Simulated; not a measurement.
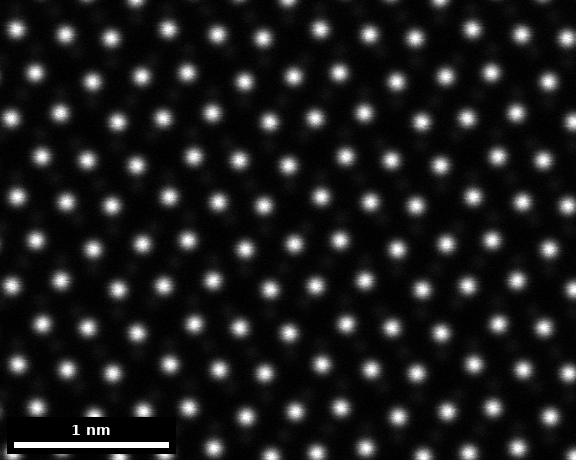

HAADF-like image of a crystal. Simulation: incoherent imaging, intensity Z^1.7 per atom, probe width 0.84 Å, thin sample. The probe carries 15 % of its weight in a tail 2.5 times as wide. Shot noise and a slight drift were added.

> What two-dimensional lattice does the image show, and how large is its cell?

The pattern repeats on a rectangular net of 9.8 × 10.8 Å.

> Which plane group does this projection have?

p2gg: glide lines in two perpendicular directions and twofold points, no mirror.

The crystal is Zr$_{3}$N$_{4}$ (Pnma, No. 62) seen along [010]. Structure used: the geometry relaxed with the program, DFT PBE, scalar-relativistic, plane waves, PAW.

Timing: the PBE cell relaxation behind this (28 atoms in its input) took 1.9 min on 4 threads of AMD EPYC 9R45 (Zen 5), with a peak memory of 2.5 GiB. The host was shared with other jobs. The program was a development build.
